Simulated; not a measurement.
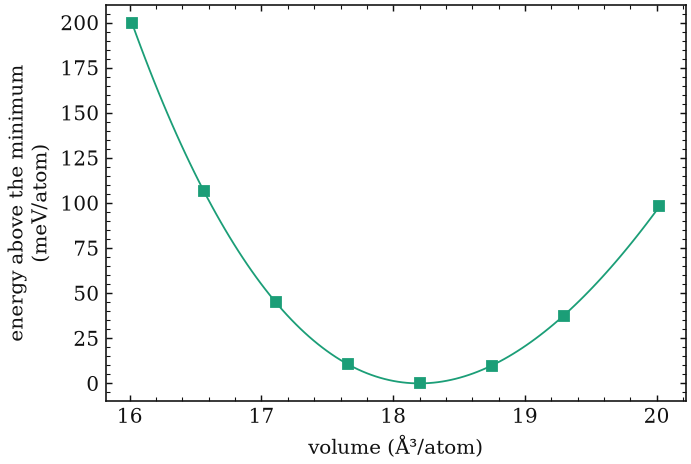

The picture above shows the energy above the minimum against volume for Ta, space group Fm-3m (No. 225).

The given structure:
```xyz
1
Lattice="0.0000 2.0878 2.0878 2.0878 0.0000 2.0878 2.0878 2.0878 0.0000" Properties=species:S:1:pos:R:3 pbc="T T T"
Ta    0.0000    0.0000    0.0000
```

Method: third-order Birch-Murnaghan fit to density functional energies at scaled volumes of the given relaxed cell, shape and atoms relaxed at each volume (as far as symmetry leaves them free); energies count from the fitted minimum; plane waves with PAW datasets, Γ-centred k mesh. Level: PBEsol, no spin polarisation.

```csv
setting,value
wave cutoff,420 eV
k mesh,18×18×18
occupations,Gaussian
smearing width,0.1 eV
```

From this curve and the settings, what does the calculation give for the pressure at the same points?

The pressure falls from 32.61 GPa at volume 16.017 Å³/atom to −16.07 GPa at 20.021 Å³/atom, and changes sign near 18.20 Å³/atom.

```json
{"volume (Å³/atom)": "16.017", "pressure (GPa)": "32.61"}
{"volume (Å³/atom)": "16.563", "pressure (GPa)": "22.60"}
{"volume (Å³/atom)": "17.109", "pressure (GPa)": "13.93"}
{"volume (Å³/atom)": "17.655", "pressure (GPa)": "6.47"}
{"volume (Å³/atom)": "18.201", "pressure (GPa)": "0.02"}
{"volume (Å³/atom)": "18.747", "pressure (GPa)": "-5.60"}
{"volume (Å³/atom)": "19.293", "pressure (GPa)": "-10.51"}
{"volume (Å³/atom)": "20.021", "pressure (GPa)": "-16.07"}
```

Wall times, where recorded: PBEsol single point (7 runs), 1.5 to 2.8 s each on one thread of Arm Neoverse V2; PBEsol cell relaxation, 15 s on one thread of Intel Xeon Platinum 8259CL (Skylake/Cascade Lake). Launch command: `dft run input.yaml --threads 1 --pin off --max-ram 2560MiB --backend cpu --events-out ev --progress --plain --runs-dir out`. Each time covers all that its run computed. The hosts were shared with other jobs. The program was a development build.
